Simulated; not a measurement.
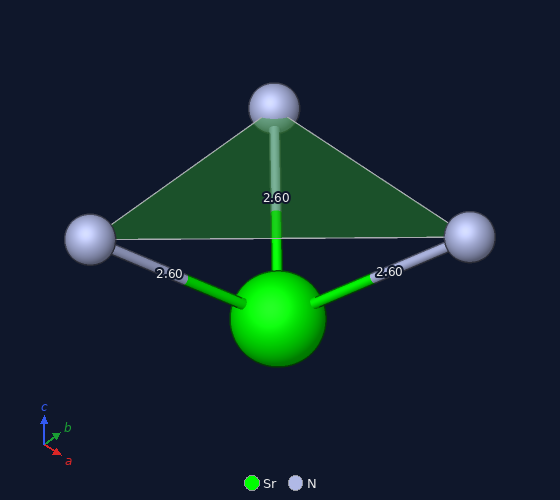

The SrN3 unit about Sr in Sr₂N. Origin: the geometry relaxed with DFT r2SCAN, scalar-relativistic, plane waves, PAW.

Sr2N, space group R-3m:H (No. 166), a = 3.837 Å, b = 3.837 Å, c = 21.027 Å, α = 90.00°, β = 90.00°, γ = 120.00°

```csv
site,Wyckoff,x,y,z
Sr,6c,0.3333,0.6667,0.9352
N,3a,0.0000,0.0000,0.0000
```

> Compute the usual distortion measures of this polyhedron.

It is closest to the trigonal pyramid.

```csv
measure,value
mean bond length,2.601 Å
bond-length distortion index (Baur),0.000
effective coordination number (Hoppe),3.00
shape measure against the trigonal pyramid,0.17
shape measure against the trigonal plane,8.64
centre off the ligands' centroid by,1.36 Å
```

The r2SCAN cell relaxation behind this (3 atoms in its input) took 2.9 min on one thread (processor not recorded). The program was a development build.
